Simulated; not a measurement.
Read the following structure.

```xyz
8
Lattice="4.8479 0.0000 0.0000 0.0000 4.8479 0.0000 0.0000 0.0000 4.8479" Properties=species:S:1:pos:R:3 pbc="T T T"
Ag    0.0000    0.0000    0.0000
O     1.2120    1.2120    1.2120
Ag    0.0000    2.4239    2.4239
O     1.2120    3.6359    3.6359
Ag    2.4239    0.0000    2.4239
O     3.6359    1.2120    3.6359
Ag    2.4239    2.4239    0.0000
O     3.6359    3.6359    1.2120
```

### Summarise the structure in words.

The material is AgO. It is face-centred cubic, space group F-43m (No. 216). Among the common structure types it is zinc blende (sphalerite type). The cell comprises 4 formula units: 4 Ag, 4 O. Each Ag has four O in a tetrahedral arrangement at 2.10 Å. O is coordinated by four Ag in a tetrahedral arrangement at 2.10 Å. The bonds build a three-dimensional framework.

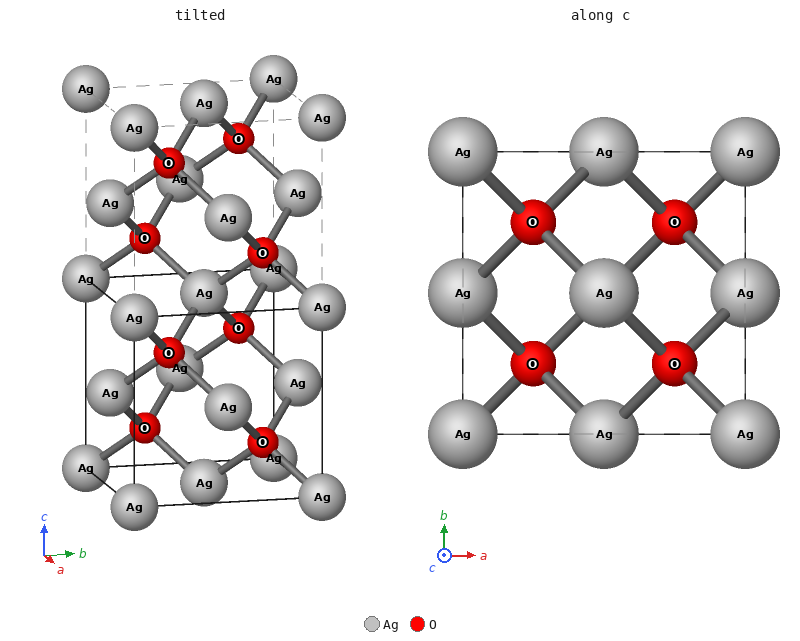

The image is a ball-and-stick drawing of a crystal, viewed slightly off an axis and along the c axis. One conventional unit cell is drawn solid; the view covers 1×1×2 cells.

The model was built from a structure as deposited in the Crystallography Open Database. The cell was then strained or its atoms displaced on purpose. A calculation with the program used it as input.

At this level of theory the cell isn't at rest (compressed, at 15 GPa), so its distances can differ from those at equilibrium, the more so the softer the solid.

Cost: the run behind this (2 atoms in its input) took 2.5 s of wall time on one thread (processor not recorded). The program was a development build.
